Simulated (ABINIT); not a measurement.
# Cu (P1) in ABINIT: single point with PBEsol

Aim: the single point of Cu with PBEsol.

All numbers are computed with ABINIT 10.8.3 (patched build); they aren't measurements. Logs are shortened: lines on timing, memory, paths and dates and some standing lists are left out, and cuts for length are marked. The log counts tension as positive stress, the text compression.

## 1. The cell of the first run

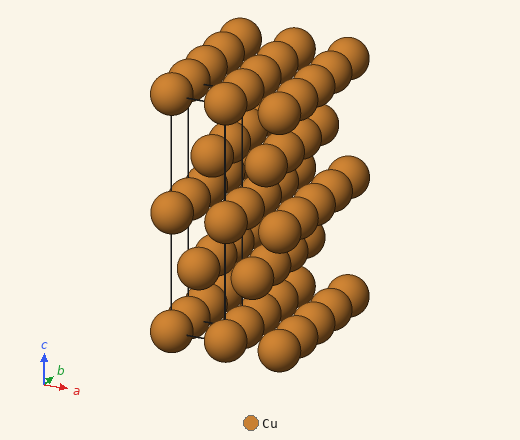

The structure, seen slightly off an axis (copper orange).

This isn't the form of Cu at room conditions, which is fcc.

## 2. Single point, PBEsol (atoms moved at random, drawn with an rms of 0.05 Å)

run.abi reads:

```
# Pseudopotentials
pp_dirpath "./"
pseudos "Cu.upf"

# Structure
acell 4.7824508965 4.7824508966 15.6125677935
rprim
     1.0000000000     0.0000000000     0.0000000000
    -0.5000000000     0.8660254038     0.0000000000
     0.0000000000     0.0000000000     1.0000000000
ntypat 1
znucl 29
natom 4
typat 1 1 1 1
xcart
     1.2393758822     0.7351025551     6.2148182049
     0.0141507671     0.0375504978     4.1713573866
    -0.0485868732     1.4203766756     2.0237729129
    -0.0034608198     0.0357357653     0.0390535999 Angstrom
chkprim 0
chksymtnons 0
tolsym 1.0e-6

# Plane-wave basis
ecut 46.0

# k points
kptopt 1
ngkpt 12 12 4
nshiftk 1
shiftk 0.0 0.0 0.0

# Exchange and correlation
ixc -116133

# Bands and occupations
nband 46
occopt 3
tsmear 0.00183747

# SCF cycle
nstep 100
tolvrs 1.0e-10

# Output
iomode 3
prtwf 0
prteig 0
prtebands 0
enunit 1
prtden 1
prtvha 1
prtvclmb 1
prtpot 1
prtelf 1
```

Potentials or basis: PseudoDojo NC SR PBEsol v0.4.1 standard.

On the command line:

```
> mpirun --bind-to none -np 4 abinit run.abi > log 2>&1
```

run.abo:

```text
.Version 10.8.3 of ABINIT
 Symmetries : space group P1 (#  1); Bravais aP (primitive triclinic)
================================================================================
 Values of the parameters that define the memory need of the present run
     intxc =       0    ionmov =       0      iscf =       7    lmnmax =       6
     lnmax =       6     mgfft =      96  mpssoang =       3    mqgrid =    4767
     natom =       4  nloc_mem =       1    nspden =       1   nspinor =       1
    nsppol =       1      nsym =       1    n1xccc =    2501    ntypat =       1
    occopt =       3   xclevel =       2
       mpw =        4646          nfft =       86400          nkpt =         292
================================================================================
================================================================================

--------------------------------------------------------------------------------
------------- Echo of variables that govern the present computation ------------
--------------------------------------------------------------------------------
 -outvars: echo values of preprocessed input variables --------
            acell      4.7824508965E+00  4.7824508966E+00  1.5612567794E+01 Bohr
              amu      6.35460000E+01
          chkprim           0
      chksymtnons           0
             ecut      4.60000000E+01 Hartree
           enunit           1
                       outvar_i_n : Printing only first  50 k-points.
              ixc     -116133
                       outvar_i_n : Printing only first  50 k-points.
         kptrlatt       12    0    0      0   12    0      0    0    4
          kptrlen      5.73894108E+01
            natom           4
            nband          46
            ngfft          30      30      96
             nkpt         292
            nstep         100
             nsym           1
           ntypat           1
                       prtocc : prtvol=0, do not print more k-points.
           occopt           3
        prtebands           0
           prteig           0
           prtelf           1
           prtpot           1
         prtvclmb           1
           prtvha           1
            prtwf           0
            rprim      1.0000000000E+00  0.0000000000E+00  0.0000000000E+00
                      -5.0000000000E-01  8.6602540380E-01  0.0000000000E+00
                       0.0000000000E+00  0.0000000000E+00  1.0000000000E+00
          spgroup           1
           tolsym      1.00000000E-06
           tolvrs      1.00000000E-10
           tsmear      1.83747000E-03 Hartree
            typat      1  1  1  1
                       outvars : Printing only first  50 k-points.
           xangst      1.2393758822E+00  7.3510255510E-01  6.2148182049E+00
                       1.4150767100E-02  3.7550497800E-02  4.1713573866E+00
                      -4.8586873200E-02  1.4203766756E+00  2.0237729129E+00
                      -3.4608198000E-03  3.5735765300E-02  3.9053599900E-02
            xcart      2.3420809844E+00  1.3891425036E+00  1.1744304330E+01
                       2.6741074291E-02  7.0960156734E-02  7.8827230340E+00
                      -9.1815883662E-02  2.6841229125E+00  3.8243765464E+00
                      -6.5400015931E-03  6.7530809317E-02  7.3800608042E-02
             xred      6.5742500045E-01  3.3540200024E-01  7.5223400051E-01
                       1.4158000019E-02  1.7132999994E-02  5.0489600034E-01
                       3.0483600019E-01  6.4806900042E-01  2.4495500016E-01
                       6.7850000023E-03  1.6305000001E-02  4.7270000052E-03
            znucl       29.00000

================================================================================

 chkinp: Checking input parameters for consistency.

================================================================================
== DATASET  1 ==================================================================

--- !DatasetInfo
iteration_state: {dtset: 1, }
dimensions: {natom: 4, nkpt: 292, mband: 46, nsppol: 1, nspinor: 1, nspden: 1, mpw: 4646, }
cutoff_energies: {ecut:  46.0, pawecutdg:  -1.0, }
electrons: {nelect:   7.60000000E+01, charge:   0.00000000E+00, occopt:   3.00000000E+00, tsmear:   1.83747000E-03, }
meta: {optdriver: 0, ionmov: 0, optcell: 0, iscf: 7, paral_kgb: 0, }
...

 Real(R)+Recip(G) space primitive vectors, cartesian coordinates (Bohr,Bohr^-1):
 R(1)=  4.7824509  0.0000000  0.0000000  G(1)=  0.2090978  0.1207227  0.0000000
 R(2)= -2.3912254  4.1417240  0.0000000  G(2)=  0.0000000  0.2414454  0.0000000
 R(3)=  0.0000000  0.0000000 15.6125678  G(3)=  0.0000000  0.0000000  0.0640510
 Unit cell volume ucvol=  3.0924737E+02 bohr^3
 Angles (23,13,12)=  9.00000000E+01  9.00000000E+01  1.20000000E+02 degrees

 getcut: wavevector=  0.0000  0.0000  0.0000  ngfft=  30  30  96
         ecut(hartree)=     46.000   => boxcut(ratio)=   2.01397

--- Pseudopotential description ------------------------------------------------
- pspini: atom type   1  psp file is ./Cu.upf
12 -116133 2 -1 1492                          pspcod,pspxc,lmax,lloc,mmax
     nproj     2     2     2

   6.57700747E+03                                ecore*ucvol(ha*bohr**3)
--------------------------------------------------------------------------------

================================================================================

--- !BeginCycle
iteration_state: {dtset: 1, }
solver: {iscf: 7, nstep: 100, nline: 4, wfoptalg: 0, }
tolerances: {tolvrs: 1.00E-10, }
...

     iter   Etot(hartree)      deltaE(h)  residm     vres2
 ETOT  1  -755.90670237204    -7.559E+02 4.498E-01 1.919E+03
 ETOT  2  -755.99098832869    -8.429E-02 6.140E-02 5.250E+03
 ETOT  3  -757.77702226013    -1.786E+00 8.726E-02 1.765E+02
 ETOT  4  -757.81741394349    -4.039E-02 1.334E-02 4.652E+01
 ETOT  5  -757.82345338673    -6.039E-03 7.823E-03 2.957E+01
 ETOT  6  -757.83116507791    -7.712E-03 4.433E-03 8.553E-01
 ETOT  7  -757.83125988713    -9.481E-05 2.221E-03 1.885E-01
 ETOT  8  -757.83128670220    -2.682E-05 1.336E-03 8.446E-03
 ETOT  9  -757.83128699145    -2.893E-07 5.108E-04 6.345E-03
 ETOT 10  -757.83128718980    -1.983E-07 8.533E-04 1.197E-03
 ETOT 11  -757.83128723653    -4.673E-08 3.700E-04 1.266E-05
 ETOT 12  -757.83128723704    -5.028E-10 5.369E-04 5.599E-07
 ETOT 13  -757.83128723704    -8.527E-12 5.663E-04 6.747E-10
 ETOT 14  -757.83128723705    -2.046E-12 8.254E-04 1.218E-10
 ETOT 15  -757.83128723705    -4.434E-12 6.890E-04 1.231E-11

 At SCF step   15       vres2   =  1.23E-11 < tolvrs=  1.00E-10 =>converged.

 Compute ELF
--------------------------------------------------------------------------------

 Compute kinetic energy density

 Compute gradient of the electron density
 Electron Localization Function (ELF) [min:0;max:1]
)     Maximum=    7.5186E-01  at reduced coord.    0.1667    0.1000    0.0313
)     Minimum=    2.5194E-02  at reduced coord.    0.6667    0.3333    0.7500
   Integrated=    8.0796E+01

--------------------------------------------------------------------------------
 End of ELF section

 Cartesian components of stress tensor (hartree/bohr^3)
  sigma(1 1)=  7.22508970E-05  sigma(3 2)= -1.06597486E-05
  sigma(2 2)=  5.13645928E-05  sigma(3 1)= -6.62198618E-06
  sigma(3 3)=  5.49028517E-05  sigma(2 1)=  5.38080849E-06

--- !ResultsGS
iteration_state: {dtset: 1, }
comment   : Summary of ground state results
lattice_vectors:
- [  4.7824509,   0.0000000,   0.0000000, ]
- [ -2.3912254,   4.1417240,   0.0000000, ]
- [  0.0000000,   0.0000000,  15.6125678, ]
lattice_lengths: [   4.78245,    4.78245,   15.61257, ]
lattice_angles: [ 90.000,  90.000, 120.000, ] # degrees, (23, 13, 12)
lattice_volume:   3.0924737E+02
convergence: {deltae: -4.434E-12, res2:  1.231E-11, residm:  6.890E-04, diffor: null, }
etotal    :  -7.57831287E+02
entropy   :   0.00000000E+00
fermie    :   3.74874923E-01
cartesian_stress_tensor: # hartree/bohr^3
- [  7.22508970E-05,   5.38080849E-06,  -6.62198618E-06, ]
- [  5.38080849E-06,   5.13645928E-05,  -1.06597486E-05, ]
- [ -6.62198618E-06,  -1.06597486E-05,   5.49028517E-05, ]
pressure_GPa:  -1.7507E+00
xred      :
- [  6.5743E-01,   3.3540E-01,   7.5223E-01, Cu]
- [  1.4158E-02,   1.7133E-02,   5.0490E-01, Cu]
- [  3.0484E-01,   6.4807E-01,   2.4496E-01, Cu]
- [  6.7850E-03,   1.6305E-02,   4.7270E-03, Cu]
cartesian_forces: # hartree/bohr
- [  9.40352942E-04,   8.11298538E-04,   3.08933730E-03, ]
- [ -1.16584083E-03,  -1.28227630E-03,  -6.88914606E-03, ]
- [  1.18719514E-03,   2.49362515E-03,   1.27769739E-02, ]
- [ -9.61707253E-04,  -2.02264738E-03,  -8.97716519E-03, ]
force_length_stats: {min:   3.32963571E-03, max:   1.30720565E-02, mean:   8.18944984E-03, }
...

 Integrated electronic density in atomic spheres:
 ------------------------------------------------
 Atom  Sphere_radius  Integrated_density
    1        2.00000         17.36037751
    2        2.00000         17.34468653
    3        2.00000         17.36346021
    4        2.00000         17.36687460
================================================================================

 ----iterations are completed or convergence reached----

 Mean square residual over all n,k,spin=   24.713E-08; max=  68.900E-05
 reduced coordinates (array xred) for    4 atoms
       0.657425000452      0.335402000237      0.752234000512
       0.014158000019      0.017132999994      0.504896000339
       0.304836000188      0.648069000416      0.244955000164
       0.006785000002      0.016305000001      0.004727000005
 rms dE/dt=  7.8282E-02; max dE/dt=  1.4019E-01; dE/dt below (all hartree)
    1      -0.004495651259     -0.001114527665     -0.048200919770
    2       0.005577117021      0.002520097296      0.107588828245
    3      -0.005676161941     -0.007492004775     -0.199449803551
    4       0.004600858227      0.006074639348      0.140188168401

 cartesian coordinates (angstrom) at end:
    1      1.23937588220000     0.73510255510000     6.21481820490000
    2      0.01415076710000     0.03755049780000     4.17135738660000
    3     -0.04858687320000     1.42037667560000     2.02377291290000
    4     -0.00346081980000     0.03573576530000     0.03905359990000

 cartesian forces (hartree/bohr) at end:
    1      0.00094035294210     0.00081129853812     0.00308933730438
    2     -0.00116584082712    -0.00128227630308    -0.00688914606082
    3      0.00118719513821     0.00249362514979     0.01277697394305
    4     -0.00096170725319    -0.00202264738484    -0.00897716518661
 frms,max,avg= 5.1480932E-03 1.2776974E-02  -3.221E-07  5.260E-07 -2.022E-06 h/b

 cartesian forces (eV/Angstrom) at end:
    1      0.04835489247304     0.04171864819893     0.15886011143075
    2     -0.05994994571926    -0.06593729862478    -0.35425413383414
    3      0.06104802854579     0.12822736080019     0.65701841668855
    4     -0.04945297529957    -0.10400871037435    -0.46162439428516
 frms,max,avg= 2.6472560E-01 6.5701842E-01  -1.656E-05  2.705E-05 -1.040E-04 e/A
 length scales=  4.782450896500  4.782450896600 15.612567793500 bohr
              =  2.530764024974  2.530764025026  8.261815074393 angstroms
 Fermi (or HOMO) energy (eV) =  10.20087   Average Vxc (eV)= -13.78712
 Eigenvalues (   eV  ) for nkpt= 292  k points:
 kpt#   1, nband= 46, wtk=  0.00174, kpt=  0.0000  0.0000  0.0000 (reduced coord)
-102.09739 -102.05747 -102.05512 -102.04558  -59.70297  -59.63268  -59.61441  -59.60552
 -59.60013  -59.56866  -59.56619  -59.56138  -59.55971  -59.55749  -59.55305  -59.55251
   0.54337    2.60799    2.83440    4.97823    6.82733    6.99557    7.16586    7.16935
   7.17283    7.18778    7.20744    7.37292    7.37733    7.42351    7.43128    7.89419
   7.94209    8.19711    8.20644    8.36424    8.37942    8.64742    8.68775    9.07529
  14.14628   22.58703   23.24166   31.67069   32.37386   32.42726
 prteigrs : prtvol=0 or 1, do not print more k-points.

--- !EnergyTerms
iteration_state     : {dtset: 1, }
comment             : Components of total free energy in Hartree
kinetic             :  3.47693276886852E+02
hartree             :  2.22605118436804E+02
xc                  : -9.24484755187132E+01
Ewald energy        : -4.89042052081378E+02
psp_core            :  2.12677882049859E+01
local_psp           : -6.34276515664788E+02
non_local_psp       : -1.33629955432309E+02
internal            : -7.57830815168545E+02
'-kT*entropy'       : -4.72068504968053E-04
total_energy        : -7.57831287237050E+02
total_energy_eV     : -2.06216398662963E+04
band_energy         : -7.09717737053343E+01
...

 Cartesian components of stress tensor (hartree/bohr^3)
  sigma(1 1)=  7.22508970E-05  sigma(3 2)= -1.06597486E-05
  sigma(2 2)=  5.13645928E-05  sigma(3 1)= -6.62198618E-06
  sigma(3 3)=  5.49028517E-05  sigma(2 1)=  5.38080849E-06

-Cartesian components of stress tensor (GPa)         [Pressure= -1.7507E+00 GPa]
- sigma(1 1)=  2.12569478E+00  sigma(3 2)= -3.13620631E-01
- sigma(2 2)=  1.51119849E+00  sigma(3 1)= -1.94825560E-01
- sigma(3 3)=  1.61529766E+00  sigma(2 1)=  1.58308851E-01

== END DATASET(S) ==============================================================
================================================================================

 -outvars: echo values of variables after computation  --------
            acell      4.7824508965E+00  4.7824508966E+00  1.5612567794E+01 Bohr
           etotal     -7.5783128724E+02
            fcart      9.4035294210E-04  8.1129853812E-04  3.0893373044E-03
                      -1.1658408271E-03 -1.2822763031E-03 -6.8891460608E-03
                       1.1871951382E-03  2.4936251498E-03  1.2776973943E-02
                      -9.6170725319E-04 -2.0226473848E-03 -8.9771651866E-03
            rprim      1.0000000000E+00  0.0000000000E+00  0.0000000000E+00
                      -5.0000000000E-01  8.6602540380E-01  0.0000000000E+00
                       0.0000000000E+00  0.0000000000E+00  1.0000000000E+00
           strten      7.2250897024E-05  5.1364592780E-05  5.4902851682E-05
                      -1.0659748584E-05 -6.6219861784E-06  5.3808084930E-06
           xangst      1.2393758822E+00  7.3510255510E-01  6.2148182049E+00
                       1.4150767100E-02  3.7550497800E-02  4.1713573866E+00
                      -4.8586873200E-02  1.4203766756E+00  2.0237729129E+00
                      -3.4608198000E-03  3.5735765300E-02  3.9053599900E-02
             xred      6.5742500045E-01  3.3540200024E-01  7.5223400051E-01
                       1.4158000019E-02  1.7132999994E-02  5.0489600034E-01
                       3.0483600019E-01  6.4806900042E-01  2.4495500016E-01
                       6.7850000023E-03  1.6305000001E-02  4.7270000052E-03
 Calculation completed.
```

Wall time 12 min (4 MPI ranks of Arm Neoverse V2, shared host); peak memory 1.2 GiB.

Results:

| Item | Value |
| --- | --- |
| Free energy | -20621.6399 eV |
| Pressure | -1.8 GPa |
| Largest force | 0.672 eV/Å |
| Band gap on the k mesh | none (metal or under the smearing width) |
| Valence electrons inside the program's atomic spheres | Cu 17.36, 17.34, 17.37 (radii [1.0584] Å) |

Forces on the atoms (eV/Å):
```
Cu   0.048  0.042  0.159
Cu  -0.060 -0.066 -0.354
Cu   0.061  0.128  0.657
Cu  -0.049 -0.104 -0.462
```

Stress tensor (GPa, compression positive):
```
-2.13 -0.16  0.19
-0.16 -1.51  0.31
 0.19  0.31 -1.62
```

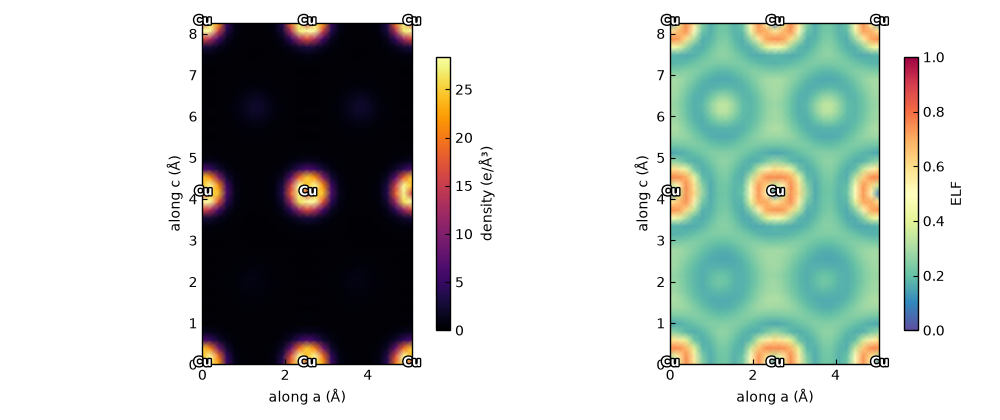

Density (left) and ELF (right) in the ac plane at y = 0.016 (fractional), which holds Cu. Only atoms in the plane are labelled. Both are smooth PAW fields of the valence electrons: close to the nuclei they are not physical.
